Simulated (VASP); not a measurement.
## Run report: MgO, molecular dynamics (part 3 of 6)

Continued. System: MgO (16 atoms in the cell). Method: Kohn-Sham DFT of a periodic cell, LDA, VASP PAW LDA potentials, recommended, no spin polarisation (VASP 6.6.1); cutoff 520 eV, 2×2×2 k-mesh, fermi-dirac of 0.05 eV. The structure derives from an entry of the Crystallography Open Database. It belongs to a series of runs on one base structure; here: dynamics from the last frame of the run before.

Geometry of the input (Å; fractional positions):
```
0.0000  3.9800  3.9800
3.9800  0.0000  3.9800
3.9800  3.9800  0.0000
Mg 0.0159  0.0041  -0.0124
Mg 0.0226  0.0202  0.4755
Mg 0.0265  0.5149  -0.0174
Mg 0.0344  0.4908  0.5022
Mg 0.5213  0.0166  -0.0106
Mg 0.5165  0.0514  0.4743
Mg 0.5267  0.5278  -0.0351
Mg 0.5389  0.5509  0.4578
O  0.2733  0.2921  0.2026
O  0.2613  0.3127  0.7238
O  0.2794  0.7832  0.2265
O  0.2841  0.8077  0.7116
O  0.7613  0.3045  0.2465
O  0.7797  0.2381  0.7532
O  0.7706  0.7924  0.2398
O  0.7753  0.7948  0.7401
```

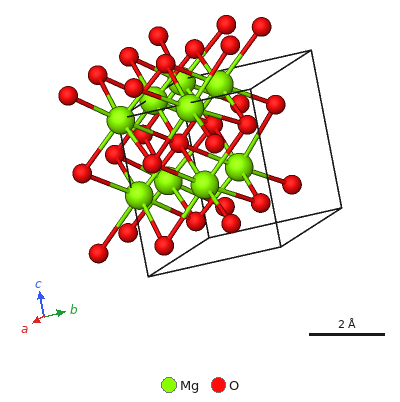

*The structure as given in the input (ball-and-stick view of the cell of the calculation, set on other vectors, seen slightly off an axis; bonded neighbours outside the cell are drawn too).*

## Parts of OUTCAR, continued
```
   LEPSILON=     F    determine dielectric tensor
   LRPA    =     F    only Hartree local field effects (RPA)
 molecular dynamics for ions
 non-spin polarized calculation
  energy-cutoff  :      520.00
  volume of cell :      126.09
 maximum number of plane-waves:      3479
 NGX is ok and might be reduce to    42
   NGX = 21   NGY = 21   NGZ = 21

--------------------------------------- Ionic step        1  -------------------------------------------

 number of electron      64.0000002 magnetization

 Free energy of the ion-electron system (eV)
  ---------------------------------------------------
  ext. energy  EPLUGINS =         0.00000000
  ---------------------------------------------------
  free energy    TOTEN  =      -104.09036489 eV

  energy without entropy =     -104.09036489  energy(sigma->0) =     -104.09036489

------------------------ aborting loop because EDIFF is reached ----------------------------------------

  FORCE on cell =-STRESS in cart. coord.  units (eV):
  Direction    XX          YY          ZZ          XY          YZ          ZX
  --------------------------------------------------------------------------------------
  -------------------------------------------------------------------------------------
  Total       27.6279668     26.0884595     27.8670188     -0.2172806      0.5872383     -1.5181921
  in kB      351.0485643    331.4871606    354.0860255     -2.7608266      7.4616120    -19.2905678
  external PRESSURE =     345.5405835 kB  Pullay stress =       0.0000000 kB

 VOLUME and BASIS-vectors are now :
 -----------------------------------------------------------------------------
  energy-cutoff  :      520.00
  volume of cell :      126.09
      direct lattice vectors                 reciprocal lattice vectors
     0.000000000  3.980040000  3.980040000    -0.125626878  0.125626878  0.125626878
     3.980040000  0.000000000  3.980040000     0.125626878 -0.125626878  0.125626878
     3.980040000  3.980040000  0.000000000     0.125626878  0.125626878 -0.125626878

 POSITION                                       TOTAL-FORCE (eV/Angst)
 -----------------------------------------------------------------------------------
      3.94682      3.99399      0.07959         1.009055      1.149292      2.094546
      1.97302      1.98254      0.17058         0.363951      0.247796      0.542141
      5.95983      4.01619      2.15465         1.264804     -1.041406      1.092329
      3.95224      2.13548      2.09027         0.808486     -2.682402      1.055424
      4.00413      6.01257      2.14097         0.378987     -0.964672      0.720819
      2.09234      3.94372      2.26028         0.109810      0.813388      0.499566
      5.94089      5.93665      4.19692         0.711643      0.426837      0.543340
      4.01446      3.96687      4.33743         1.633870      0.547827     -1.903262
      1.96866      1.89384      2.24995         1.121402      1.883132     -0.512446
      4.12559      3.92085      2.28463        -1.901526      1.917568     -0.621621
      4.01856      2.01363      4.22902        -0.378278     -0.705075     -1.067601
      6.04695      3.96297      4.34544        -0.978075      0.490819     -1.331209
      2.19295      4.01095      4.24165        -2.785414     -0.554980     -0.869880
      3.94521      6.10094      4.05101         1.281955     -1.776862      2.440891
      4.10833      4.02171      6.22088        -0.599399      0.876444     -0.962162
      6.10900      6.03166      6.24917        -2.043712     -0.631044     -1.714811
 -----------------------------------------------------------------------------------
    total drift:                               -0.002440     -0.003337      0.006064

  FREE ENERGIE OF THE ION-ELECTRON SYSTEM (eV)
  ---------------------------------------------------
  free  energy   TOTEN  =      -104.0903648863 eV

  energy  without entropy=     -104.0903648862  energy(sigma->0) =     -104.09036489

  ENERGY OF THE ELECTRON-ION-THERMOSTAT SYSTEM (eV)
  ---------------------------------------------------
% ion-electron   TOTEN  =      -104.090365  see above
  kinetic energy EKIN   =         2.386026
  kin. lattice  EKIN_LAT=         0.000000  (temperature 1153.69 K)
  nose potential ES     =         0.000000
  nose kinetic   EPS    =         0.000000
  ---------------------------------------------------
  total energy   ETOTAL =      -101.704339 eV

--------------------------------------- Ionic step        2  -------------------------------------------

 number of electron      64.0000003 magnetization

------------------------ aborting loop because EDIFF is reached ----------------------------------------

  FORCE on cell =-STRESS in cart. coord.  units (eV):
  Direction    XX          YY          ZZ          XY          YZ          ZX
  --------------------------------------------------------------------------------------
  -------------------------------------------------------------------------------------
  Total       27.5423772     25.2905479     28.2354535     -0.3535372      0.5305597     -1.5999430
  in kB      349.9610400    321.3486752    358.7674583     -4.4921410      6.7414375    -20.3293163
  external PRESSURE =     343.3590578 kB  Pullay stress =       0.0000000 kB

 VOLUME and BASIS-vectors are now :
 -----------------------------------------------------------------------------
  energy-cutoff  :      520.00
  volume of cell :      126.09
      direct lattice vectors                 reciprocal lattice vectors
     0.000000000  3.980040000  3.980040000    -0.125626878  0.125626878  0.125626878
     3.980040000  0.000000000  3.980040000     0.125626878 -0.125626878  0.125626878
     3.980040000  3.980040000  0.000000000     0.125626878  0.125626878 -0.125626878

 POSITION                                       TOTAL-FORCE (eV/Angst)
 -----------------------------------------------------------------------------------
      3.94394      3.99460      0.07728         1.001505      1.270971      2.087442
      1.98011      1.98183      0.16900         0.277188      0.295728      0.509624
      5.95836      4.00767      2.14497         1.113600     -0.671761      1.335656
      3.94575      2.13307      2.08444         0.867681     -2.236267      1.171667
      4.00501      6.00904      2.13113         0.328416     -0.884040      0.818477
      2.08826      3.93509      2.26856         0.093534      0.952764      0.439903
      5.93754      5.93424      4.20440         0.793930      0.397646      0.389476
      4.01742      3.96970      4.34049         1.584359      0.489538     -2.025390
      1.96230      1.91377      2.24867         1.245572      1.382412     -0.480323
      4.11378      3.94478      2.29002        -1.644982      1.306499     -0.686952
      4.02376      2.01376      4.22515        -0.436709     -0.637238     -1.126527
      6.04907      3.96220      4.35361        -1.035949      0.502087     -1.435075
      2.19050      4.01069      4.24802        -2.687051     -0.527455     -0.977880
      3.95239      6.11033      4.04047         1.174613     -1.883850      2.581218
      4.10018      4.03425      6.21847        -0.585048      0.775015     -0.935957
      6.10917      6.02669      6.24621        -2.095999     -0.529102     -1.664330
 -----------------------------------------------------------------------------------
    total drift:                               -0.005340      0.002948      0.001030

  FREE ENERGIE OF THE ION-ELECTRON SYSTEM (eV)
  ---------------------------------------------------
  free  energy   TOTEN  =      -104.1253146884 eV

  energy  without entropy=     -104.1253146883  energy(sigma->0) =     -104.12531469

  ENERGY OF THE ELECTRON-ION-THERMOSTAT SYSTEM (eV)
  ---------------------------------------------------
% ion-electron   TOTEN  =      -104.125315  see above
  kinetic energy EKIN   =         2.301872
  kin. lattice  EKIN_LAT=         0.000000  (temperature 1113.00 K)
  nose potential ES     =         0.000000
  nose kinetic   EPS    =         0.000000
  ---------------------------------------------------
  total energy   ETOTAL =      -101.823443 eV

--------------------------------------- Ionic step        3  -------------------------------------------

 number of electron      64.0000005 magnetization

------------------------ aborting loop because EDIFF is reached ----------------------------------------

  FORCE on cell =-STRESS in cart. coord.  units (eV):
  Direction    XX          YY          ZZ          XY          YZ          ZX
  --------------------------------------------------------------------------------------
  -------------------------------------------------------------------------------------
  Total       27.4099207     24.7020815     28.5984380     -0.4314218      0.5062626     -1.6441526
  in kB      348.2780106    313.8714595    363.3796388     -5.4817638      6.4327121    -20.8910559
  external PRESSURE =     341.8430363 kB  Pullay stress =       0.0000000 kB

 VOLUME and BASIS-vectors are now :
 -----------------------------------------------------------------------------
  energy-cutoff  :      520.00
  volume of cell :      126.09
      direct lattice vectors                 reciprocal lattice vectors
     0.000000000  3.980040000  3.980040000    -0.125626878  0.125626878  0.125626878
     3.980040000  0.000000000  3.980040000     0.125626878 -0.125626878  0.125626878
     3.980040000  3.980040000  0.000000000     0.125626878  0.125626878 -0.125626878

 POSITION                                       TOTAL-FORCE (eV/Angst)
 -----------------------------------------------------------------------------------
      3.94014      3.99630      0.07481         1.015723      1.364710      2.046886
      1.98751      1.98164      0.16622         0.148609      0.349873      0.515699
      5.95760      4.00189      2.13844         0.938850     -0.383593      1.530622
      3.94021      2.12875      2.07864         0.914743     -1.815992      1.278285
      4.00667      6.00642      2.12153         0.264046     -0.800726      0.902386
      2.08521      3.92674      2.27824         0.056065      1.114569      0.337186
      5.93271      5.93375      4.21210         0.870785      0.347955      0.269593
      4.01737      3.97229      4.34017         1.569549      0.421043     -2.107993
      1.95738      1.93545      2.25108         1.340731      0.878190     -0.502029
      4.10086      3.96775      2.29523        -1.342884      0.741191     -0.741937
      4.02636      2.01240      4.22160        -0.440467     -0.545852     -1.194809
      6.05225      3.96261      4.36324        -1.136614      0.502911     -1.551408
      2.18478      4.00970      4.25254        -2.582853     -0.475445     -1.024931
      3.95592      6.11890      4.02969         1.110031     -1.976356      2.728643
      4.09235      4.04447      6.21285        -0.578563      0.704852     -0.844270
      6.10953      6.02353      6.24410        -2.158415     -0.434491     -1.634098
 -----------------------------------------------------------------------------------
    total drift:                               -0.010664     -0.007161      0.007827

  FREE ENERGIE OF THE ION-ELECTRON SYSTEM (eV)
  ---------------------------------------------------
  free  energy   TOTEN  =      -104.1311137761 eV

  energy  without entropy=     -104.1311137760  energy(sigma->0) =     -104.13111378

  ENERGY OF THE ELECTRON-ION-THERMOSTAT SYSTEM (eV)
  ---------------------------------------------------
% ion-electron   TOTEN  =      -104.131114  see above
  kinetic energy EKIN   =         2.341648
  kin. lattice  EKIN_LAT=         0.000000  (temperature 1132.23 K)
  nose potential ES     =         0.000000
  nose kinetic   EPS    =         0.000000
  ---------------------------------------------------
  total energy   ETOTAL =      -101.789466 eV

[... ionic steps 4 to 37 ...]

--------------------------------------- Ionic step       38  -------------------------------------------

 number of electron      63.9999996 magnetization

------------------------ aborting loop because EDIFF is reached ----------------------------------------

  FORCE on cell =-STRESS in cart. coord.  units (eV):
  Direction    XX          YY          ZZ          XY          YZ          ZX
  --------------------------------------------------------------------------------------
  -------------------------------------------------------------------------------------
  Total       29.3453878     27.6472860     30.2142769     -0.1589672      0.9862311      1.1387068
  in kB      372.8705899    351.2940396    383.9109337     -2.0198806     12.5313249     14.4687228
  external PRESSURE =     369.3585210 kB  Pullay stress =       0.0000000 kB

 VOLUME and BASIS-vectors are now :
 -----------------------------------------------------------------------------
  energy-cutoff  :      520.00
  volume of cell :      126.09
      direct lattice vectors                 reciprocal lattice vectors
     0.000000000  3.980040000  3.980040000    -0.125626878  0.125626878  0.125626878
     3.980040000  0.000000000  3.980040000     0.125626878 -0.125626878  0.125626878
     3.980040000  3.980040000  0.000000000     0.125626878  0.125626878 -0.125626878

 POSITION                                       TOTAL-FORCE (eV/Angst)
 -----------------------------------------------------------------------------------
      3.86644      4.01005      0.20139         0.224652     -0.037322     -1.592194
      2.15789      5.93524      4.08832        -3.913431      0.715384      0.598760
      5.84109      3.97366      2.20632         1.584019     -0.392673     -2.648507
      3.92700      2.06022      2.12568        -0.519494     -1.677525     -0.263540
      0.11243      1.99505      2.02035        -1.474103     -0.375473      0.669866
      1.92374      4.04585      2.29054        -0.321148     -1.476534     -0.878449
      5.94667      5.97669      4.19346        -0.361259      0.260598     -0.499943
      4.00614      3.95312      4.14134        -0.638481      1.133423      0.603080
      1.98749      1.94901      2.19178        -0.147374      1.329284     -0.680514
      3.91634      3.96826      2.10749        -1.281140      1.559756      0.391486
      3.97325      2.17123      3.94756        -0.503349     -3.394942      3.425926
      5.93066      4.00031      3.95411         0.611469     -0.279391      4.671224
      1.78023      4.00823      4.27454         1.806563     -0.479741     -1.524022
      3.91451      5.83148      4.21494         2.368786      1.526826     -1.368115
      3.91717      3.85431      6.14536         0.274825      1.206752     -0.028433
      5.81393      5.92133      6.15888         2.285579      0.382033     -0.885955
 -----------------------------------------------------------------------------------
    total drift:                               -0.003886      0.000454     -0.009331

  FREE ENERGIE OF THE ION-ELECTRON SYSTEM (eV)
  ---------------------------------------------------
  free  energy   TOTEN  =      -103.3544517553 eV

  energy  without entropy=     -103.3544517552  energy(sigma->0) =     -103.35445176

  ENERGY OF THE ELECTRON-ION-THERMOSTAT SYSTEM (eV)
  ---------------------------------------------------
% ion-electron   TOTEN  =      -103.354452  see above
  kinetic energy EKIN   =         2.590363
  kin. lattice  EKIN_LAT=         0.000000  (temperature 1252.49 K)
  nose potential ES     =         0.000000
  nose kinetic   EPS    =         0.000000
  ---------------------------------------------------
  total energy   ETOTAL =      -100.764089 eV

--------------------------------------- Ionic step       39  -------------------------------------------

 number of electron      64.0000001 magnetization

------------------------ aborting loop because EDIFF is reached ----------------------------------------
```

The LDA dynamics run behind this (16 atoms in its input) needed 18 min (wall time) on one MPI rank of AMD EPYC 9R45 (Zen 5). Command: `mpirun -np 1 vasp_std > vasp.out`. The host was shared with other jobs, which can slow a run.
